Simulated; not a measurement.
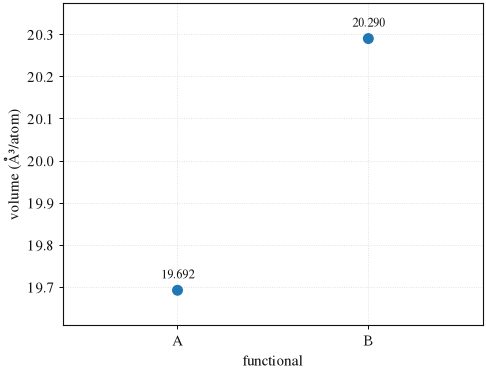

Plotted: volume by functional for MoSe₂, space group R3m (No. 160). The labels are replaced by letters. In alphabetical order the cases are: PBE+D3(BJ); PBEsol.

The cell holds 3 atoms.

Method: volume and cell lengths of one structure relaxed by several density functionals; plane waves with PAW datasets, Γ-centred k mesh. All runs: no spin polarisation.

```tsv
setting	value
occupations	Gaussian
smearing width	0.02 eV
```

The space group named is that of the starting cell.

### Which letter stands for which functional?

A: PBE+D3(BJ) (19.7 Å³/atom); B: PBEsol (20.3 Å³/atom).

Of two of the runs behind this, the shorter took 42 s of wall time and the longer 5.1 min, on one thread of Arm Neoverse V1 or Arm Neoverse V2. Shared hosts; development build.
